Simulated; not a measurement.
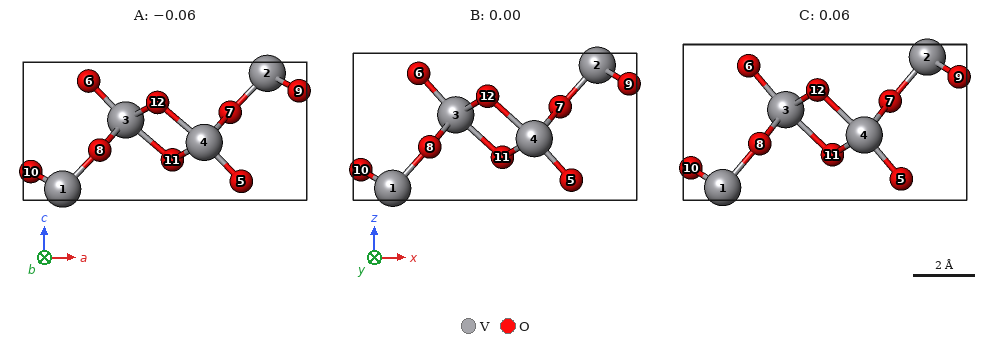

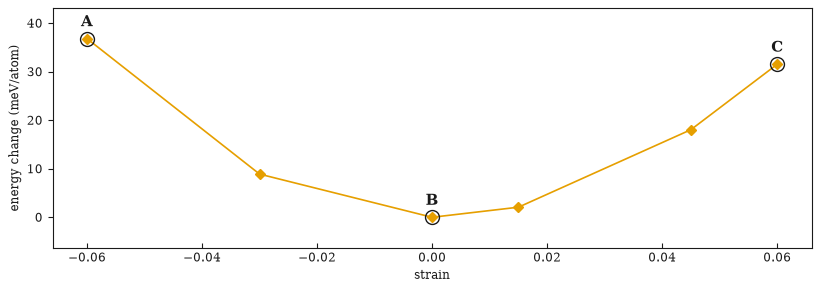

Solid VO$_{2}$ (Pnma): the cell is strained along z alone, with the atoms kept at their fractional coordinates. x, y and z are the Cartesian axes of the input. The lettered frames are marked on the plot. The picture is a ball-and-stick view of the cell of the calculation, repeated 1 × 2 × 1 with one cell outlined, seen along the b axis.

Computed with DFT PBE, scalar-relativistic, plane waves, PAW. Settings: plane-wave cutoff 420 eV; k-point mesh 4 × 14 × 8; occupations gaussian; smearing width 0.15 eV; collinear spin. Energies (free energies at the smearing named) are counted from the relaxed crystal.

Question: Describe the profile.

Answer: The lowest computed point lies at the strain 0.00 (0.0 meV/atom). At the ends of the scan the energy is 36.8 meV/atom (−0.06) and 31.5 meV/atom (0.06). The distortion keeps the space group Pnma. At the strain −0.06 the cell of the drawing goes c 4.882 → 4.589 Å.

Timing: 6 of the runs behind this (PBE single point; inputs of 12 atoms) needed 95 s to 2 min of wall time each (median 1.7 min), on 4 threads of Intel Xeon at 2.5 GHz (Skylake/Cascade Lake). The hosts were shared with other jobs. The program was a development build.
